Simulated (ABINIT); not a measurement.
System: HfC (space group Fm-3m).

Method: plane-wave DFT, no spin polarisation; energies at scaled volumes of the given cell, shape and fractions fixed, counted from the fit's minimum, third-order Birch-Murnaghan fit (ABINIT 10.8.3). All runs: no spin polarisation.

k mesh 10×10×10; occupations Fermi–Dirac; smearing width 0.05 eV; potentials JTH PAW PBE v2.0.

Settings that differ: PBE + D3: wave cutoff 544 eV; PBE: wave cutoff 517 eV; WC: wave cutoff 544 eV; revPBE + D4: wave cutoff 544 eV; PBEsol: wave cutoff 381 eV.

What does the calculation give for the energy against volume, with one curve for each functional? The cases: PBE + D3; PBE; WC; revPBE + D4; PBEsol.

The fitted equilibrium volumes, smallest first, are PBEsol 12.257, WC 12.282, PBE + D3 12.364, revPBE + D4 12.378, PBE 12.579 Å³/atom. The fitted bulk moduli, smallest first, are PBE 238.5, revPBE + D4 241.9, PBE + D3 249.0, WC 252.4, PBEsol 256.1 GPa.

PBE + D3:
| volume (Å³/atom) | energy (meV/atom) |
| --- | --- |
| 11.81 | 20.38 |
| 12.07 | 5.82 |
| 12.32 | 0.12 |
| 12.57 | 2.59 |
| 12.82 | 12.32 |
| 13.07 | 28.83 |
| 13.32 | 51.42 |

PBE:
| volume (Å³/atom) | energy (meV/atom) |
| --- | --- |
| 11.81 | 38.42 |
| 12.07 | 16.81 |
| 12.32 | 4.16 |
| 12.57 | −0.01 |
| 12.82 | 3.28 |
| 13.07 | 13.50 |
| 13.32 | 29.65 |

WC:
| volume (Å³/atom) | energy (meV/atom) |
| --- | --- |
| 11.81 | 14.97 |
| 12.07 | 3.11 |
| 12.32 | 0.07 |
| 12.57 | 5.06 |
| 12.82 | 17.26 |
| 13.07 | 36.04 |
| 13.32 | 60.73 |

revPBE + D4:
| volume (Å³/atom) | energy (meV/atom) |
| --- | --- |
| 11.81 | 20.72 |
| 12.07 | 6.19 |
| 12.32 | 0.22 |
| 12.57 | 2.17 |
| 12.82 | 11.29 |
| 13.07 | 27.11 |
| 13.32 | 48.85 |

PBEsol:
| volume (Å³/atom) | energy (meV/atom) |
| --- | --- |
| 11.81 | 13.59 |
| 12.07 | 2.47 |
| 12.32 | 0.17 |
| 12.57 | 6.12 |
| 12.82 | 19.19 |
| 13.07 | 38.86 |
| 13.32 | 64.64 |

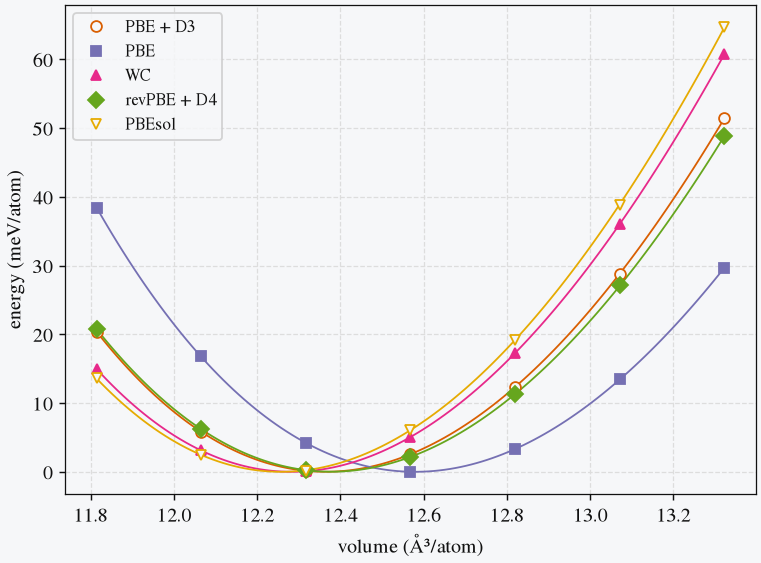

Keep in mind: cutoff too low for stress (PBEsol); pressures at fixed basis lie under the slope of the energies; the cutoff is too low for a sound stress, which is left out (PBEsol).

Wall times with 2 atoms in the input: PBEsol equation of state, 77 s; PBE equation of state, 78 s; WC equation of state, 82 s; PBE+D3 equation of state, 83 s; revPBE+D4 equation of state, 2.1 min. They ran on one thread of Arm Neoverse V1. This isn't a like-for-like benchmark. The hosts were shared with other jobs.
